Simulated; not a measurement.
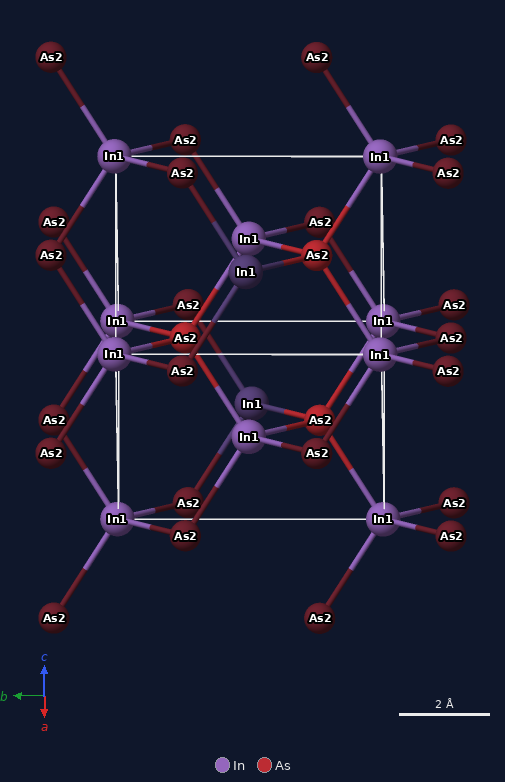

Fig. 1: The structure as given in the input (ball-and-stick view of the cell 2 times as large as that of the calculation, set on its symmetry axes, seen at an oblique angle; neighbours outside the cell are drawn fainter; atoms are numbered from 1 in the order of the input). Near neighbours in the crystal (not all of them lie inside the picture): In has 4 As at 2.65 to 2.72 Å; As has 4 In at 2.65 to 2.72 Å.

## InAs: a failed or faulty run and its cure

System: InAs (C2, 2 atoms in the cell).
Method of the first run: DFT, scan0x, plane waves, PAW.

The structure derives from an entry of the Crystallography Open Database. Text and figures count atoms from 1; the logs count them from 0 in places.

Input, the first run:
```yaml
crystal:
  lattice:
    - [0.0, 3.3099162348, 2.9851113706]
    - [2.9851113706, 0.0, 2.9851113706]
    - [2.9851113706, 3.3099162348, 0.0]
  atoms:
    - { symbol: In, position: [-0.0043243185, 0.0043243185, 0.0043243185] }
    - { symbol: As, position: [0.7566270559, 0.7433729441, 0.7433729441] }
basis:
  ecutwfc: 420
kpoints:
  mp_grid: { grid: [12, 12, 12] }
hamiltonian:
  xc: scan0x
scf:
  occupations: { method: gaussian, width: 0.15 }
  max_iter: 60
output:
  forces: true
  eigenvalues: true
  stress: true
```

Command:
```bash
dft run input.yaml --threads 1 --pin off --max-ram 2048MiB --backend cpu --events-out ev --progress --plain --runs-dir out
```

Hardware: 1 thread of Intel Xeon (Sapphire Rapids), 64 GiB of memory available, shared host.

Output (the first run):
```
Error: YAML parse error: error: line 14 column 7: hamiltonian.xc: unknown variant `scan0x`, expected one of `lda`, `lda-pw`, `pw92`, `pbe`, `pbesol`, `rpbe`, `revpbe`, `blyp`, `pbe0`, `revpbe0`, `b3lyp`, `b3lyp5`, `hse06`, `wpbeh`, `hiss`, `lc_wpbe`, `cam_b3lyp`, `hf`, `r2scan`, `r2scanh`, `r2scan0`, `r2scan50`
  --> <input>:14:7
   |
12 |   mp_grid: { grid: [12, 12, 12] }
13 | hamiltonian:
14 |   xc: scan0x
   |       ^ hamiltonian.xc: unknown variant `scan0x`, expected one of `lda`, `lda-pw`, `pw92`, `pbe`, `pbesol`, `rpbe`, `revpbe`, `blyp`, `pbe0`, `revpbe0`, `b3lyp`, `b3lyp5`, `hse06`, `wpbeh`, `hiss`, `lc_wpbe`, `cam_b3lyp`, `hf`, `r2scan`, `r2scanh`, `r2scan0`, `r2scan50`
15 | scf:
16 |   occupations: { method: gaussian, width: 0.15 }
   |
```

Q: What should be changed in this input?

A: The input was spoiled on purpose: an unknown functional (`hamiltonian.xc`). The program refused the input: “YAML parse error: error: line 14 column 7: hamiltonian.xc: unknown variant `scan0x`, expected one of `lda`, `lda-pw`, `pw92`, `pbe`, `pbesol`, `rpbe`, `revpbe`, `blyp`, `pbe0`, `revpbe0`, `b3lyp`, `b3lyp5`, `hse06`, `wpbeh`, `hiss`, `lc_wpbe`, `cam_b3lyp`, `hf`, `r2scan`, `r2scanh`, `r2scan0`, `r2scan50` …”

A run of the same system that converges differs from this input as follows (lines with − go, lines with + come):
```diff
-  xc: scan0x
+  xc: pbe
-  max_iter: 60
```

Output, shortened to warnings, some set-up lines, iterations and results (the second run):
```
Basis set: ecut = 420 eV, 1143 PW (Γ), exchange–correlation on 60×60×60 points (8 copies of the dense FFT grid, shifted against one another)
Symmetry: 2 space group operations
k-points: 476 of 1728 (time reversal used)
Initial density: superposition of atomic densities (neutral atoms: chi_scale 0, normalization atom), corrected by the library's trained network
[...]
SCF iter   1: F=—  HF=-10454.408423 eV  |F-HF|=—  |Δ(HF+E_count)|=         —  Δρ=2.08e-3  dr2=5.50e-3  ethr=1.77e-3  ⟨swp⟩=5.2  Hψ=40873  notcnv=0
SCF iter   2: F=—  HF=-10454.406078 eV  |F-HF|=—  |Δ(HF+E_count)|=   2.35e-3  Δρ=9.06e-4  dr2=5.67e-4  ethr=1.97e-5  ⟨swp⟩=2.0  Hψ=16660  notcnv=0
SCF iter   3: F=—  HF=-10454.405976 eV  |F-HF|=—  |Δ(HF+E_count)|=   1.02e-4  Δρ=2.75e-4  dr2=5.55e-5  ethr=2.02e-6  ⟨swp⟩=2.0  Hψ=12850  notcnv=0
SCF iter   4: F=—  HF=-10454.406026 eV  |F-HF|=—  |Δ(HF+E_count)|=   4.98e-5  Δρ=9.01e-5  dr2=4.98e-6  ethr=1.98e-7  ⟨swp⟩=2.0  Hψ=10513  notcnv=0
SCF iter   5: F=—  HF=-10454.406035 eV  |F-HF|=—  |Δ(HF+E_count)|=   9.07e-6  Δρ=3.16e-5  dr2=6.49e-7  ethr=1.78e-8  ⟨swp⟩=2.0  Hψ=15235  notcnv=0
SCF iter   6: F=-10454.406035 eV  HF=-10454.406035 eV  |F-HF|=1.02e-8  |Δ(HF+E_count)|=   1.30e-8  Δρ=6.15e-6  dr2=1.61e-8  ethr=3.57e-10  ⟨swp⟩=6.3  Hψ=40822  notcnv=0
SCF 1 converged in 6 iterations: F = -10454.406035 eV  dr2 = 1.61e-8
SCF converged after 6 iterations
Free energy (F): -10454.406035 eV
Harris-Foulkes:  -10454.406035 eV  (|F-HF|=1.02e-8)
Internal energy: -10454.405794 eV  (E = F + TS)
E sigma→0 (E₀):  -10454.405914 eV
Entropy (-TS):   -0.000241 eV (-0.120 meV/atom)
Fermi energy:    7.307482 eV
--- Per-component energies (eV) ---
  E_band       = -331.837331
  E_kinetic    = 345.270324
  E_local      = -3354.256982  (includes V_loc(G=0)·N_el)
  E_nonlocal   = -303.405262
  E_hartree    = 1615.129717
  E_xc         = -293.870415
  E_vxc        = -177.699641  (∫ρ·V_xc dr)
  E_paw        = -5990.530329  (= ΣΔE_a)
  E_vpaw       = -72.012090  (= ΣTr[D̂ρ^β])
  E_aug_tail   = 0.000034  (compensation charges beyond the density's cutoff)
  E_ewald      = -2472.742881
  E_smearing   = -0.000241  (= −TS)
  E_closure    = -0.000000  (closes the sum)
  Σ components = -10454.406035   (vs F -10454.406035, Δ=0.00e0)
--- Forces (eV/Å), atoms counted from 1 ---
  atom   1  In    -0.41589104     0.00000000     0.00000000
  atom   2  As     0.41589997    -0.00000000    -0.00000000
  max |Σ_I F_I| component: 8.92e-6 eV/Å
--- Stress (GPa, compression-positive) ---
        1.402366       0.000000       0.000000
        0.000000      -2.610930      -1.106129
        0.000000      -1.106129       1.495495
  P = ⅓ Tr σ = 0.0956 GPa (0.956 kbar)
```

The two runs side by side:

| quantity | the first run | the second run |
| --- | --- | --- |
| outcome | refused | converged |
| free energy per atom (eV) | – | −5227.2030 |
| gap on the mesh (eV) | – | 0.00 |
| pressure (GPa) | – | 0.10 |
| volume per atom (Å³) | – | 29.49 |
| largest force (eV/Å) | – | 0.416 |
| SCF iterations | – | 6 |
| irreducible k-points | – | 476 |
| plane waves at Γ | – | 1143 |
